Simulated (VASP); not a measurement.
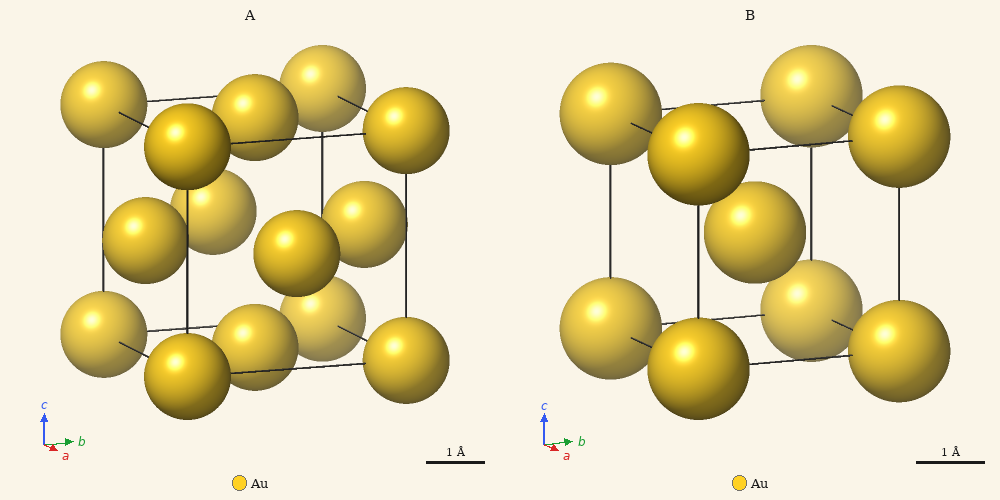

Two structures of Au, each relaxed (cell and atoms) at zero pressure; conventional cells in solid outline, small ones repeated, each panel with its own scale. Alike in all runs: VASP 6.6.1; functional PBEsol; VASP's PAW PBE potentials, release 64 (Au); cutoff 600 eV; occupations gaussian, width 0.1 eV; no spin polarisation; no spin-orbit coupling.

> Give the type and space group of each panel.

A: face-centred cubic (Cu type), Fm-3m; B: body-centred cubic (W type), Im-3m.

> Which of these is lowest in energy, and how far above it do the others lie?

A, then B (+20 meV/atom), static energies at zero smearing.

> Collect the results in a table.

| panel | space group | E − E(lowest) (meV/atom) | volume (Å³/atom) |
| --- | --- | --- | --- |
| A | Fm-3m | 0 | 17.0 |
| B | Im-3m | 20 | 17.0 |

The starts are database entries or structure types tried for this composition, and the most stable form need not be among them. Approximate functionals can misorder forms that lie within a few tens of meV/atom, as they do the rutile and anatase forms of TiO₂.

Caveat: spin-orbit coupling is left out, which matters for Au, if less for volumes and forces than for levels.

Run times: of two timed runs behind this (PBEsol cell relaxation), the shorter took 21 s of wall time and the longer 36 s, on one MPI rank of Intel Xeon 6975P-C (Granite Rapids). Launch command: `mpirun -np 1 vasp_std > vasp.out`. The hosts were shared with other jobs, which can slow a run.
